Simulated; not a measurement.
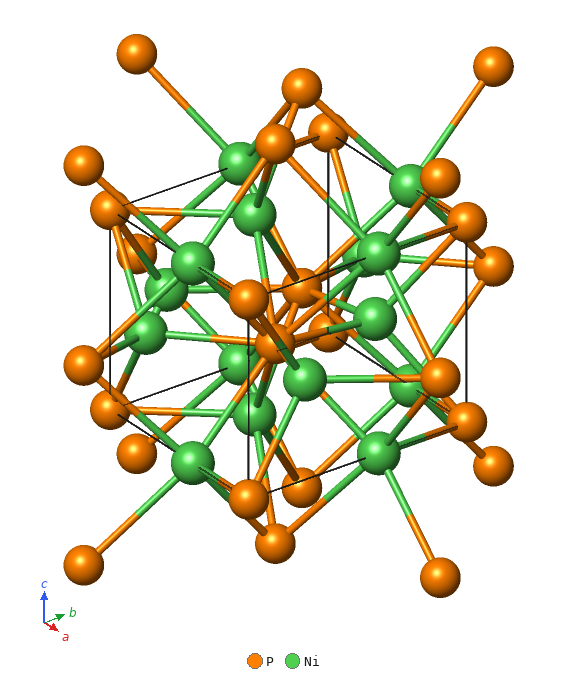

This ball-and-stick model is shown slightly off an axis. The edges of the conventional unit cell are marked. Some neighbours outside the box are added.

Unit-cell dimensions: a = 5.859 Å, b = 5.859 Å, c = 3.382 Å, α = 90.00°, β = 90.00°, γ = 120.00°.

The composition is Ni$_{2}$P.

Identify the space group.

Answer. P-62m (No. 189), with P on 2d, Ni on 3g, Ni on 3f and P on 1a.

What is the coordination of P?

Answer. Nine Ni at about 2.2 to 2.5 Å.

What kind of network do the bonds form?

Answer. The bonds build a three-dimensional framework.

It goes back to a structure as deposited in the Crystallography Open Database. An electronic-structure calculation with the program was run on it.

The run behind this (9 atoms in its input) needed 11 s on 4 threads of Arm Neoverse V1, with a peak memory of 0.83 GiB. The host was shared, so the time is rough. The program was a development build.
